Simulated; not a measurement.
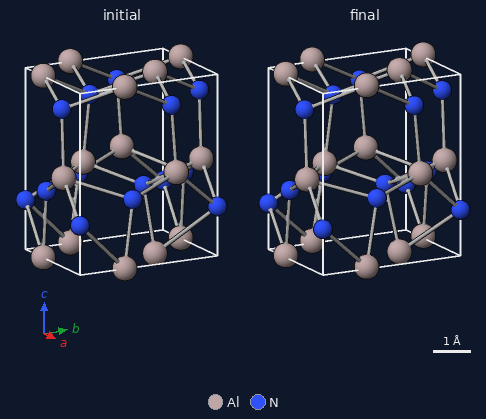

The structure of a defect cell of composition Al$_{6}$N$_{7}$ (cell charge −2) before (left) and after (right) a relaxation, at one scale.

Style: ball-and-stick. Shown: the cell of the calculation, reduced to other axes, slightly off an axis. Lengths and directions refer to the drawn axes.

Case: N interstitial, charge -2, atoms relaxed at the host's cell.

These are results of DFT PBE, scalar-relativistic, plane waves, PAW, not measurements.

Input
```yaml
crystal:
  lattice:
    - [0.0, 0.0, 5.0180433219]
    - [4.6953126299, -2.7108400108, 0.0]
    - [0.0, 5.4216800216, 0.0]
  atoms:
    - { symbol: Al, position: [0.4924583777, 0.2997294741, 0.2997294741], spin: 0.1 }
    - { symbol: Al, position: [0.4924583777, 0.0, 0.7002705259], spin: 0.1 }
    - { symbol: Al, position: [0.4924583777, 0.7002705259, 1.0], spin: 0.1 }
    - { symbol: Al, position: [1.0024689385, 0.0, 0.3254463623], spin: 0.1 }
    - { symbol: Al, position: [1.0024689385, 0.6745536377, 0.6745536377], spin: 0.1 }
    - { symbol: Al, position: [1.0024689385, 0.3254463623, 1.0], spin: 0.1 }
    - { symbol: "N", position: [0.86717718, 0.3347492948, 0.3347492948] }
    - { symbol: "N", position: [0.86717718, 0.0, 0.6652507052] }
    - { symbol: "N", position: [0.86717718, 0.6652507052, 1.0] }
    - { symbol: "N", position: [0.3766355171, 0.0, 0.3843258356], spin: 0.1 }
    - { symbol: "N", position: [0.3766355171, 0.6156741644, 0.6156741644], spin: 0.1 }
    - { symbol: "N", position: [0.3766355171, 0.3843258356, 1.0], spin: 0.1 }
    - { symbol: "N", position: [0.2721132936, 0.0, 0.0], spin: 0.1 }
  host:
    lattice:
      - [3.1302084199, 0.0, 0.0]
      - [-1.56510421, 2.7108400108, 0.0]
      - [0.0, 0.0, 5.0180433219]
    atoms:
      - { symbol: Al, position: [0.6666666667, 0.3333333333, 0.4992342259] }
      - { symbol: Al, position: [0.3333333333, 0.6666666667, 0.9992342259] }
      - { symbol: "N", position: [0.6666666667, 0.3333333333, 0.8807657741] }
      - { symbol: "N", position: [0.3333333333, 0.6666666667, 0.3807657741] }
total_charge: -2
basis:
  ecutwfc: 420
  xc_grid: 2
kpoints:
  mp_grid: { grid: [2, 2, 2], shift: [0.0, 0.0, 0.0] }
hamiltonian:
  xc: pbe
scf:
  occupations: { method: gaussian, width: 0.01 }
output:
  forces: true
  stress: false
  eigenvalues: true
  populations: true
  charged_corrections:
    defect_position: [0.20833333, 0.0, 0.0]
    epsilon: [[8.2944, 0.0, 0.0], [0.0, 8.2944, 0.0], [0.0, 0.0, 9.8365]]
  write_density: true
  write_potential: true
  elf: true
  volumetric_format: npy
magnetization:
  spin_polarized: true
relax:
  adjacent_minimum: "off"
  f_tol: 0.025
  max_steps: 45
```

Command:
```bash
dft run input.yaml --threads 4 --pin off --max-ram 8192MiB --backend cpu --events-out ev --progress --plain --runs-dir out
```

Summarise the run.

Answer. The largest move is that of N13, 0.094 Å along −c. By element the largest moves are N 0.094 Å, Al 0.064 Å. The lattice vectors keep their values. Some distances before and after: Al4–N13 2.224 → 2.105 Å, Al4–N8 1.963 → 2.014 Å, Al1–N7 1.890 → 1.920 Å, Al1–N11 1.809 → 1.785 Å. Bond angles that change, for instance: N11–Al2–N12 130.9° → 136.6°, N11–Al5–N13 62.2° → 67.2°, Al4–N7–Al6 105.9° → 101.7°. The energy falls by 0.410 eV per cell of the calculation in 4 accepted moves (5 points after the start). Largest force component: 1.7 eV/Å at the start, 0.015 eV/Å at the end. 1 step only repeated the SCF at the same geometry. The run took 6.9 s on 4 threads of Arm Neoverse V1, on a shared host, peak memory 0.41 GiB.

Limits of the set-up: the k-point mesh may be coarse for a cell with partly filled bands; the periodic images lie only 5.0 Å apart, so the values are limited by the cell's size; the cell is charged, on a uniform background, and energies carry no finite-size correction.
